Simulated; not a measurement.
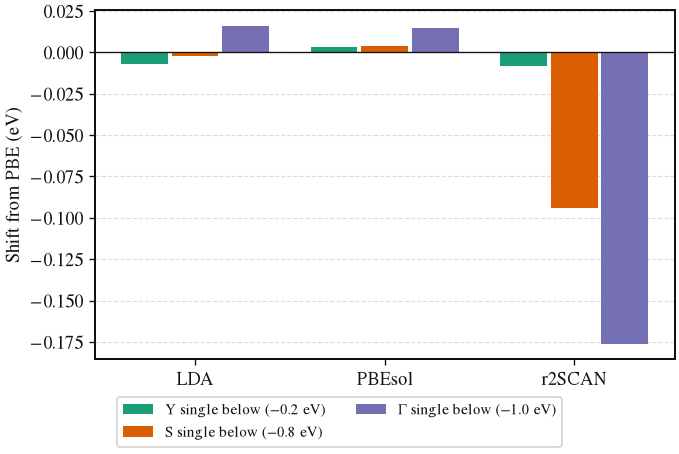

Levels near the Fermi level of TiSi, space group Amm2 (No. 38), 2 atoms in the primitive cell (a = 3.80 Å, b = 2.80 Å, c = 2.80 Å, α = 80.36°, β = 90.00°, γ = 90.00°), a metal, by four methods on one cell, as shifts from PBE. Each level is counted from the Fermi level of its run and named by k point, degeneracy (spin aside) and side; the legend gives its PBE energy. In reduced coordinates of the cell that was run, Y is (0, −0.5, −0.5) and S is (0, 0, −0.5).

**Which method departs most from PBE, and how?**

r2SCAN: it moves Y single below by −0.01 eV, S single below by −0.09 eV and Γ single below by −0.18 eV. At these levels the other methods stay within 0.02 eV of PBE.

| method | Y single below (eV) | S single below (eV) | Γ single below (eV) |
| --- | --- | --- | --- |
| LDA | −0.22 | −0.83 | −1.02 |
| PBE | −0.21 | −0.83 | −1.04 |
| PBEsol | −0.21 | −0.82 | −1.02 |
| r2SCAN | −0.22 | −0.92 | −1.21 |

Settings. LDA: all-electron LAPW, 7×10×10 k mesh, Fermi-Dirac smearing of 0.05 eV. PBE: all-electron LAPW, 7×10×10 k mesh, Fermi-Dirac smearing of 0.05 eV. PBEsol: all-electron LAPW, 7×10×10 k mesh, Fermi-Dirac smearing of 0.05 eV. r2SCAN: all-electron LAPW, 7×10×10 k mesh, Fermi-Dirac smearing of 0.05 eV. No run carries moments or holds spin-orbit coupling.

The cell comes from a database of computed structures, and whether it is the stable form of this composition wasn't checked. The Fermi levels are those of this mesh and smearing.

Wall time of the runs with 2 atoms in the input: PBE single point, 26 s; LDA single point, 1.8 min; PBEsol single point, 1.8 min; r2SCAN single point, 1.8 min. They ran on one thread of Arm Neoverse V1 or Intel Xeon at 2.5 GHz (Skylake/Cascade Lake). Launch command: `dft run input.yaml --threads 1 --pin off --max-ram 3072MiB --backend cpu --events-out ev --progress --plain --runs-dir out`. This isn't a like-for-like benchmark. The hosts were shared, and the program was a development build.
